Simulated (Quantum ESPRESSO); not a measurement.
# ZrSe2 (P-3m1) in Quantum ESPRESSO: reference runs

Reference runs on ZrSe2: the cell as given and a disturbed copy.

All numbers are computed with Quantum ESPRESSO 7.5; they aren't measurements. Logs are shortened: lines on timing, memory, paths and dates and some standing lists are left out, and cuts for length are marked.

**Measured values to compare with.**

“Stress-Tuned Optical Transitions in Layered 1T-MX2 (M= Hf, Zr, Sn; X= S, Se) Crystals”, 2022, arxiv:2210.12074 quotes, for a bulk crystal of ZrSe2: band gap 1.2 eV (indirect).

The results are compared with them further down.

### Step 1. The structure

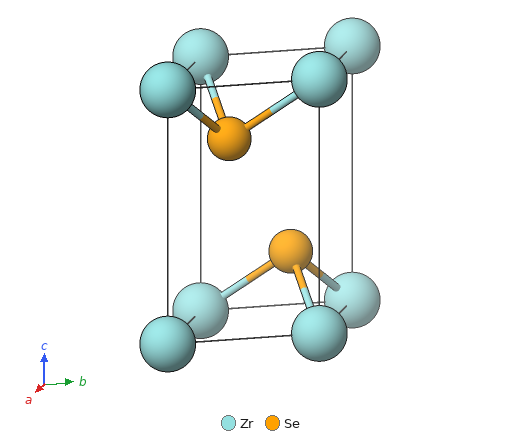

The structure, seen slightly off an axis (zirconium light teal, selenium orange).

### Step 2. Single point, PBE

Contents of pw.in:

```
&CONTROL
  calculation = 'scf'
  prefix = 'pwscf'
  outdir = './tmp'
  pseudo_dir = './pseudo'
  tprnfor = .true.
  tstress = .true.
  disk_io = 'low'
/
&SYSTEM
  ibrav = 0
  nat = 3
  ntyp = 2
  ecutwfc = 55
  ecutrho = 440
  nbnd = 19
  occupations = 'smearing'
  smearing = 'fd'
  degauss = 0.00367493
/
&ELECTRONS
  conv_thr = 6d-10
  electron_maxstep = 120
  mixing_beta = 0.5
/
ATOMIC_SPECIES
Zr    91.2240 Zr_pbe_v1.uspp.F.UPF
Se    78.9710 Se_pbe_v1.uspp.F.UPF
CELL_PARAMETERS angstrom
   3.7980000000    0.0000000000    0.0000000000
  -1.8990000000    3.2891644836    0.0000000000
   0.0000000000    0.0000000000    6.1920000000
ATOMIC_POSITIONS crystal
Zr     0.0000000000    0.0000000000    0.0000000000
Se     0.6666666667    0.3333333333    0.7500000000
Se     0.3333333333    0.6666666667    0.2500000000
K_POINTS automatic
8 8 5 0 0 0
```

Contents of pp_density.in:

```
&INPUTPP
  prefix = 'pwscf'
  outdir = './tmp'
  filplot = 'density.dat'
  plot_num = 0
/
&PLOT
  nfile = 1
  filepp(1) = 'density.dat'
  iflag = 3
  output_format = 6
  fileout = 'density.cube'
/
```

Contents of pp_potential.in:

```
&INPUTPP
  prefix = 'pwscf'
  outdir = './tmp'
  filplot = 'potential.dat'
  plot_num = 11
/
&PLOT
  nfile = 1
  filepp(1) = 'potential.dat'
  iflag = 3
  output_format = 6
  fileout = 'potential.cube'
/
```

Potentials or basis: SSSP 1.3 efficiency PBE.

Run with:

```sh
OMP_NUM_THREADS=1 pw.x -in pw.in > pw.out
OMP_NUM_THREADS=1 pp.x -in pp_density.in > pp_density.out
OMP_NUM_THREADS=1 pp.x -in pp_potential.in > pp_potential.out
```

pw.out:

```text
This program is part of the open-source Quantum ESPRESSO suite
     for quantum simulation of materials; please cite
[... 9 lines left out ...]
     --------------------
     sticks:   dense  smooth     PW     G-vecs:    dense   smooth      PW
     Sum        1555     769    223                81337    28699    4523

     Using Slab Decomposition

     bravais-lattice index     =            0
     lattice parameter (alat)  =       7.1772  a.u.
     unit-cell volume          =     521.9971 (a.u.)^3
     number of atoms/cell      =            3
     number of atomic types    =            2
     number of electrons       =        24.00
     number of Kohn-Sham states=           19
     kinetic-energy cutoff     =      55.0000  Ry
     charge density cutoff     =     440.0000  Ry
     scf convergence threshold =      6.0E-10
     mixing beta               =       0.5000
     number of iterations used =            8  plain     mixing
     Exchange-correlation= SLA  PW   PBE  PBE
                           (   1   4   3   4   0   0   0)

     celldm(1)=   7.177180  celldm(2)=   0.000000  celldm(3)=   0.000000
     celldm(4)=   0.000000  celldm(5)=   0.000000  celldm(6)=   0.000000

     crystal axes: (cart. coord. in units of alat)
               a(1) = (   1.000000   0.000000   0.000000 )
               a(2) = (  -0.500000   0.866025   0.000000 )
               a(3) = (   0.000000   0.000000   1.630332 )

     reciprocal axes: (cart. coord. in units 2 pi/alat)
               b(1) = (  1.000000  0.577350 -0.000000 )
               b(2) = (  0.000000  1.154701  0.000000 )
               b(3) = (  0.000000 -0.000000  0.613372 )

     PseudoPot. # 1 for Zr read from file:
     Zr_pbe_v1.uspp.F.UPF
     Pseudo is Ultrasoft + core correction, Zval = 12.0
     Generated by new atomic code, or converted to UPF format
     Using radial grid of  887 points,  6 beta functions with:
                l(1) =   0
                l(2) =   0
                l(3) =   1
                l(4) =   1
                l(5) =   2
                l(6) =   2
     Q(r) pseudized with  6 coefficients,  rinner =    1.200   1.200   1.200
                                                       1.200   1.200

     PseudoPot. # 2 for Se read from file:
     Se_pbe_v1.uspp.F.UPF
     Pseudo is Ultrasoft + core correction, Zval =  6.0
     Generated by new atomic code, or converted to UPF format
     Using radial grid of  877 points,  6 beta functions with:
                l(1) =   0
                l(2) =   0
                l(3) =   1
                l(4) =   1
                l(5) =   2
                l(6) =   2
     Q(r) pseudized with  8 coefficients,  rinner =    1.300   1.300   1.300
                                                       1.300   1.300

     atomic species   valence    mass     pseudopotential
     Zr               12.00    91.22400     Zr( 1.00)
     Se                6.00    78.97100     Se( 1.00)

     12 Sym. Ops., with inversion, found

   Cartesian axes

     site n.     atom                  positions (alat units)
         1        Zr     tau(   1) = (   0.0000000   0.0000000   0.0000000  )
         2        Se     tau(   2) = (   0.5000000   0.2886751   1.2227488  )
         3        Se     tau(   3) = (  -0.0000000   0.5773503   0.4075829  )

     number of k points=    40  Fermi-Dirac smearing, width (Ry)=  0.0037
                       cart. coord. in units 2pi/alat
        k(    1) = (   0.0000000   0.0000000   0.0000000), wk =   0.0062500
        k(    2) = (   0.0000000   0.0000000   0.1226744), wk =   0.0125000
        k(    3) = (   0.0000000   0.0000000   0.2453488), wk =   0.0125000
        k(    4) = (   0.0000000   0.1443376   0.0000000), wk =   0.0375000
        k(    5) = (   0.0000000   0.1443376   0.1226744), wk =   0.0375000
        k(    6) = (   0.0000000   0.1443376   0.2453488), wk =   0.0375000
[... 32 lines left out ...]
        k(   39) = (  -0.1250000   0.5051815  -0.1226744), wk =   0.0750000
        k(   40) = (  -0.1250000   0.5051815  -0.2453488), wk =   0.0750000

     Dense  grid:    81337 G-vectors     FFT dimensions: (  48,  48,  80)

     Smooth grid:    28699 G-vectors     FFT dimensions: (  36,  36,  60)

     Initial potential from superposition of free atoms

     starting charge      23.9977, renormalised to      24.0000

     negative rho (up, down):  6.040E-02 0.000E+00
     Starting wfcs are   21 randomized atomic wfcs

     Self-consistent Calculation

     iteration #  1     ecut=    55.00 Ry     beta= 0.50
     Davidson diagonalization with overlap
     ethr =  1.00E-02,  avg # of iterations =  3.9

     Threshold (ethr) on eigenvalues was too large:
     Diagonalizing with lowered threshold

     Davidson diagonalization with overlap
     ethr =  4.96E-04,  avg # of iterations =  1.3

     negative rho (up, down):  6.145E-02 0.000E+00

     total energy              =    -186.62660415 Ry
     estimated scf accuracy    <       0.12014137 Ry

     iteration #  2     ecut=    55.00 Ry     beta= 0.50
     Davidson diagonalization with overlap
     ethr =  5.01E-04,  avg # of iterations =  2.1

     negative rho (up, down):  6.182E-02 0.000E+00

     total energy              =    -186.63888207 Ry
     estimated scf accuracy    <       0.05259088 Ry

     iteration #  3     ecut=    55.00 Ry     beta= 0.50
     Davidson diagonalization with overlap
     ethr =  2.19E-04,  avg # of iterations =  2.0

     negative rho (up, down):  6.224E-02 0.000E+00

     total energy              =    -186.65208594 Ry
     estimated scf accuracy    <       0.02267373 Ry

     iteration #  4     ecut=    55.00 Ry     beta= 0.50
     Davidson diagonalization with overlap
     ethr =  9.45E-05,  avg # of iterations =  1.1
[... 37 lines left out ...]
     negative rho (up, down):  6.266E-02 0.000E+00

     total energy              =    -186.65512706 Ry
     estimated scf accuracy    <       0.00000002 Ry

     iteration #  9     ecut=    55.00 Ry     beta= 0.50
     Davidson diagonalization with overlap
     ethr =  9.20E-11,  avg # of iterations =  1.7

     negative rho (up, down):  6.265E-02 0.000E+00

     total energy              =    -186.65512706 Ry
     estimated scf accuracy    <          8.2E-10 Ry

     iteration # 10     ecut=    55.00 Ry     beta= 0.50
     Davidson diagonalization with overlap
     ethr =  3.43E-12,  avg # of iterations =  3.2

     negative rho (up, down):  6.265E-02 0.000E+00

     End of self-consistent calculation

          k = 0.0000 0.0000 0.0000 (  3633 PWs)   bands (ev):

   -42.2085 -20.2607 -20.1500 -20.1500  -5.9401  -4.6841   2.5969   4.5426
     4.5426   7.2167   7.2167   7.2710   8.3235   8.3235   8.8565  11.6101
    11.6101  12.0227  12.3273

          k = 0.0000 0.0000 0.1227 (  3598 PWs)   bands (ev):

   -42.2085 -20.2608 -20.1499 -20.1499  -5.8690  -4.7943   2.8756   4.5583
     4.5583   6.5532   7.1586   7.1586   8.3143   8.3143   9.0804  11.7406
    11.7406  12.4385  12.6310

          k = 0.0000 0.0000 0.2453 (  3622 PWs)   bands (ev):

   -42.2085 -20.2610 -20.1499 -20.1499  -5.7138  -5.0106   3.5253   4.5845
     4.5845   5.4574   7.0674   7.0674   8.2989   8.2989   9.2229  11.9630
    11.9630  12.7148  13.7534

          k = 0.0000 0.1443 0.0000 (  3595 PWs)   bands (ev):

   -42.2068 -20.2544 -20.1772 -20.1558  -5.8008  -4.6995   2.8078   4.3436
     4.6225   6.1042   6.7258   7.2289   8.3886   8.8329   9.1044  11.1770
    11.5710  12.8468  13.4797

          k = 0.0000 0.1443 0.1227 (  3612 PWs)   bands (ev):

   -42.2068 -20.2545 -20.1772 -20.1558  -5.7356  -4.7940   3.0240   4.3517
     4.6083   5.9592   6.7653   6.8243   8.3765   8.8305   9.4212  11.1635
    11.4773  13.1599  13.7702
[... 21 lines left out ...]
   -42.2025 -20.2455 -20.2361 -20.1698  -5.2902  -4.9152   3.3569   3.9539
     4.7131   4.9006   6.2496   6.4974   8.0760   9.4638  10.1194  10.8011
    11.4910  13.8010  14.1975

          k = 0.0000 0.4330 0.0000 (  3588 PWs)   bands (ev):

   -42.1983 -20.3071 -20.2229 -20.1838  -5.0707  -4.7409   3.1140   4.0726
     4.3257   4.7989   5.6896   5.9309   7.9267   9.6723  10.0220  11.9849
    12.1430  13.7622  14.3288

          k = 0.0000 0.4330 0.1227 (  3585 PWs)   bands (ev):

   -42.1983 -20.3071 -20.2229 -20.1838  -5.1200  -4.6780   2.9679   3.6785
     4.6568   4.7081   6.0878   6.2287   7.8345   9.6806  10.1678  11.5866
    11.8606  13.1948  13.7057

          k = 0.0000 0.4330 0.2453 (  3595 PWs)   bands (ev):

   -42.1983 -20.3070 -20.2230 -20.1838  -5.0987  -4.6997   2.9021   3.5500
     4.6541   4.9108   6.1799   6.3749   7.7561   9.7182  10.1068  11.6563
    11.6654  12.9304  13.4605

          k = 0.0000-0.5774 0.0000 (  3558 PWs)   bands (ev):

   -42.1965 -20.3333 -20.2165 -20.1896  -4.9521  -4.6892   2.6809   4.3369
     4.6014   4.7661   5.1387   5.9084   7.8434   9.7873  10.1270  12.1276
    12.3379  13.1771  14.4609

          k = 0.0000-0.5774 0.1227 (  3574 PWs)   bands (ev):

   -42.1965 -20.3332 -20.2165 -20.1896  -4.9904  -4.6439   2.6516   3.9705
     4.6989   4.7208   5.5721   6.0211   7.8044   9.7859  10.1224  12.1219
    12.2195  12.8782  14.0362

          k = 0.0000-0.5774 0.2453 (  3580 PWs)   bands (ev):

   -42.1965 -20.3332 -20.2166 -20.1896  -5.0369  -4.5860   2.5933   3.7112
     4.6081   4.7480   6.1822   6.1891   7.6800   9.7829  10.1134  11.8150
    12.2692  12.6991  13.5914

          k = 0.1250 0.2165 0.0000 (  3597 PWs)   bands (ev):

   -42.2038 -20.2436 -20.2203 -20.1687  -5.5512  -4.7252   3.2005   4.1364
     4.6280   5.1538   5.9629   6.9261   8.5318   9.0357   9.5521  11.1762
    11.5814  14.1490  14.6539

          k = 0.1250 0.2165 0.1227 (  3601 PWs)   bands (ev):

   -42.2038 -20.2437 -20.2203 -20.1687  -5.4917  -4.8022   3.3027   4.1524
     4.5935   5.1877   5.9673   6.7299   8.5821   8.9474   9.7366  11.2784
    11.3288  14.3691  14.6768

          k = 0.1250 0.2165 0.2453 (  3600 PWs)   bands (ev):

   -42.2038 -20.2439 -20.2203 -20.1687  -5.3516  -4.9702   3.5272   4.0300
     4.6267   5.3632   5.9117   6.3534   8.6539   8.8918  10.0274  10.9483
    11.3837  14.7218  14.7866

          k = 0.1250 0.3608 0.0000 (  3608 PWs)   bands (ev):

   -42.1995 -20.2783 -20.2282 -20.1893  -5.1709  -4.7542   3.6299   3.9271
     4.1077   4.7980   5.4353   6.2274   8.4474   9.4287   9.9757  11.1109
    12.3050  14.6027  15.0359

          k = 0.1250 0.3608 0.1227 (  3594 PWs)   bands (ev):
[... 79 lines left out ...]
   -42.2025 -20.2455 -20.2360 -20.1698  -5.3668  -4.8313   3.5298   3.9473
     4.7442   4.8180   6.0597   6.2808   8.1541   9.4013   9.5399  11.5820
    11.9169  13.9737  15.0595

          k = 0.0000 0.2887-0.2453 (  3604 PWs)   bands (ev):

   -42.2025 -20.2455 -20.2360 -20.1698  -5.2339  -4.9809   3.5082   3.9330
     4.7780   4.9599   6.1197   6.1663   8.1127   9.4441   9.7770  11.1954
    11.7575  13.9909  14.8233

          k = 0.0000 0.4330-0.1227 (  3585 PWs)   bands (ev):

   -42.1983 -20.3071 -20.2229 -20.1838  -4.9802  -4.8400   3.1275   3.9744
     4.6747   4.7909   5.4064   5.9349   7.9310   9.6987   9.8977  12.0980
    12.5183  13.1640  14.7587

          k = 0.0000 0.4330-0.2453 (  3595 PWs)   bands (ev):

   -42.1983 -20.3070 -20.2230 -20.1838  -5.0182  -4.7940   2.9988   3.6640
     4.6973   4.9742   5.8410   6.0917   7.8486   9.7283   9.9349  11.7928
    12.2183  12.9405  14.1107

          k =-0.1250 0.3608-0.1227 (  3594 PWs)   bands (ev):

   -42.1995 -20.2783 -20.2282 -20.1893  -5.1000  -4.8340   3.5840   3.7993
     4.3860   4.9363   5.3851   6.0123   8.5521   9.2204   9.9772  11.3417
    12.2074  14.2516  15.4692

          k =-0.1250 0.3608-0.2453 (  3598 PWs)   bands (ev):

   -42.1995 -20.2782 -20.2283 -20.1893  -4.9920  -4.9442   3.3773   3.6320
     4.7275   5.0570   5.4707   6.0589   8.4938   9.2056  10.0336  11.3441
    11.7260  14.1817  14.9294

          k =-0.1250 0.5052-0.1227 (  3586 PWs)   bands (ev):

   -42.1965 -20.3183 -20.2170 -20.2045  -4.9046  -4.7396   2.9351   3.9239
     4.6877   4.8182   5.2615   5.5401   8.3958   9.6297   9.9959  11.5760
    12.4735  13.5559  14.7784

          k =-0.1250 0.5052-0.2453 (  3587 PWs)   bands (ev):

   -42.1965 -20.3183 -20.2170 -20.2045  -4.9630  -4.6730   2.8686   3.6705
     4.6373   4.8826   5.4982   5.9067   8.2328   9.6361   9.9791  11.4958
    12.7297  13.0701  14.1927

     the Fermi energy is     7.4610 ev

!    total energy              =    -186.65512706 Ry
     estimated scf accuracy    <          6.5E-11 Ry
     smearing contrib. (-TS)   =      -0.00002841 Ry
     internal energy E=F+TS    =    -186.65509865 Ry

     The total energy is F=E-TS. E is the sum of the following terms:
     one-electron contribution =     -49.23098169 Ry
     hartree contribution      =      32.84740644 Ry
     xc contribution           =     -77.23157701 Ry
     ewald contribution        =     -93.03994640 Ry

     convergence has been achieved in  10 iterations

     negative rho (up, down):  6.265E-02 0.000E+00

     Forces acting on atoms (cartesian axes, Ry/au):

     atom    1 type  1   force =     0.00000000    0.00000000    0.00000000
     atom    2 type  2   force =     0.00000000   -0.00000000   -0.01111755
     atom    3 type  2   force =    -0.00000000   -0.00000000    0.01111755

     Total force =     0.015723     Total SCF correction =     0.000012

     Computing stress (Cartesian axis) and pressure

     negative rho (up, down):  6.265E-02 0.000E+00
          total   stress  (Ry/bohr**3)                   (kbar)     P=       18.98
   0.00008970  -0.00000000  -0.00000000           13.19       -0.00       -0.00
  -0.00000000   0.00008970  -0.00000000           -0.00       13.19       -0.00
   0.00000000   0.00000000   0.00020769            0.00        0.00       30.55

=------------------------------------------------------------------------------=
   JOB DONE.
=------------------------------------------------------------------------------=
```

Wall time 54 s (1 thread of Intel Xeon Platinum 8375C at 2.90GHz (Ice Lake), shared host); peak memory 0.36 GiB.

What came out:

| Item | Value |
| --- | --- |
| Free energy | -2539.5724 eV |
| Pressure | 1.9 GPa |
| Largest force | 0.286 eV/Å |
| Band gap on the k mesh | 0.41 eV, indirect (least direct gap 1.05 eV) |

Forces on the atoms (eV/Å):
```
Zr   0.000  0.000  0.000
Se   0.000  0.000 -0.286
Se   0.000  0.000  0.286
```

Stress tensor (GPa, compression positive):
```
1.32 0.00 0.00
0.00 1.32 0.00
0.00 0.00 3.06
```

Levels at points of the mesh, in eV from the valence-band top:
```tsv
k point	band 8	band 9	band 10	band 11	band 12	band 13	band 14	band 15	band 16	band 17
(0.00, 0.00, 0.00)	-2.73	-2.73	-0.05	-0.05	0.00	1.05	1.05	1.59	4.34	4.34
(0.00, -0.50, 0.00)	-2.93	-2.67	-2.50	-2.13	-1.36	0.57	2.52	2.86	4.86	5.07
```

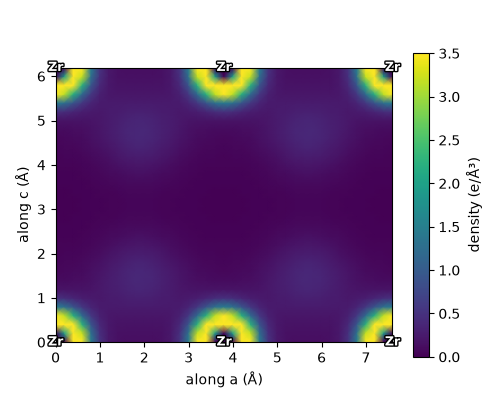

Electron density as the program wrote it (valence pseudo-density) in the ac plane at y = 0.000 (fractional), which holds Zr.

Caveat: an odd mesh through Γ misses points on the zone boundary, where band edges often lie; this functional lacks dispersion, which binds the layers, so pressure and spacing across them come out too large.

(Part 1 of 2 ends here.)
